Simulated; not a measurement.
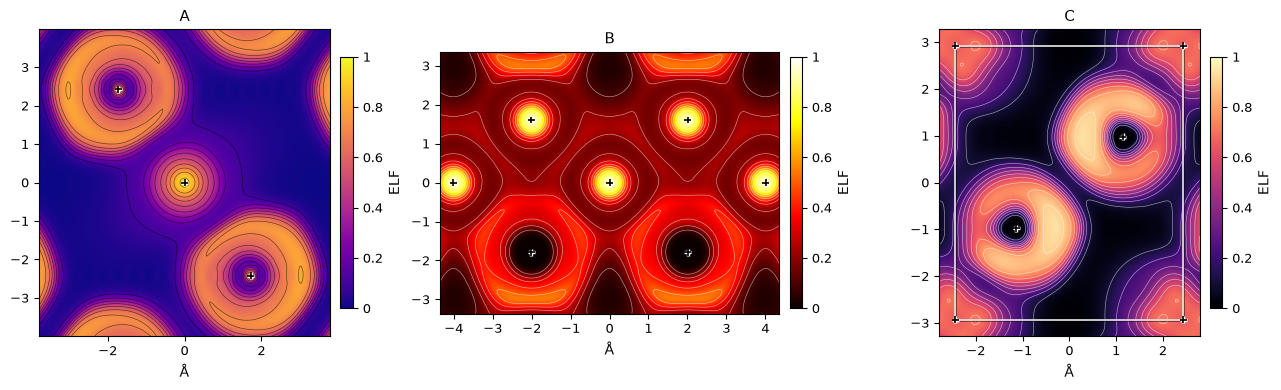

The electron localisation function of 3 systems, each on a plane through atoms (crosses mark nuclei in the plane).

These are results of DFT, PBE, plane waves, PAW, not measurements.

System 1: PtS$_{2}$, the (110) plane of the conventional cell. Space group P-3m1; started from the measured structure prototype, which need not be the ambient phase; changed on purpose from its base cell (hydrostatic strain -4.9%); computed pressure about 19 GPa in this cell.

```
Pt S
1.0
     3.37926    0.00000    0.00000
    -1.68963    2.92652    0.00000
     0.00000    0.00000    4.87284
Pt S
1 2
Direct
  0.00000 0.00000 0.00000
  0.33333 0.66667 0.26651
  0.66667 0.33333 0.73349
```

System 2: CdI$_{2}$, the (110) plane of the conventional cell. Space group P-1; started from the measured structure prototype, which need not be the ambient phase; changed on purpose from its base cell (shear xy strain +2.6%).

System 3: Cu$_{2}$Sb, the (010) plane of the conventional cell. Space group P4/nmm; started from the measured structure prototype, which need not be the ambient phase; computed pressure about 4 GPa in this cell; computed without spin polarisation.

```xyz
6
Lattice="4.0104 0.0000 0.0000 0.0000 4.0104 0.0000 0.0000 0.0000 6.0273" Properties=species:S:1:pos:R:3 pbc="T T T"
Cu    0.0000    0.0000    0.0000
Cu    2.0052    2.0052    0.0000
Cu    2.0052    0.0000    1.6070
Cu    0.0000    2.0052    4.4202
Sb    2.0052    0.0000    4.2399
Sb    0.0000    2.0052    1.7874
```

Question: Which map belongs to which system?

Answer: Panel A is system 2, CdI$_{2}$: the plane holds Cd and I. Cd–I (2.97 Å): the ELF is about 0.45 at the midpoint and 0.15 at its lowest between the atoms. Panel B is system 3, Cu$_{2}$Sb: the plane holds Cu and Sb. Cu–Cu (2.57 Å): the ELF is about 0.25 at the midpoint: no shared electron pair shows on this line. Panel C is system 1, PtS$_{2}$: the plane holds Pt and S. Pt–S (2.34 Å): the ELF peaks at about 0.85 in the valence shell of S, 0.8 Å from its nucleus, and is about 0.45 at the midpoint.

Wall times: PBE band structure (6 atoms), 3.9 s; PBE single point (2 runs, 3 atoms), 1.6 to 13 s each. They ran on 4 threads of Intel Xeon Platinum 8259CL (Skylake/Cascade Lake) or Intel Xeon Platinum 8488C (Sapphire Rapids). Launch command of the longest: `dft run input.yaml --threads 4 --pin off --max-ram 5529MiB --backend cpu --events-out ev --progress --plain --runs-dir out`. The times give a sense of scale, and aren't a controlled comparison. The hosts were shared with other jobs. The program was a development build.
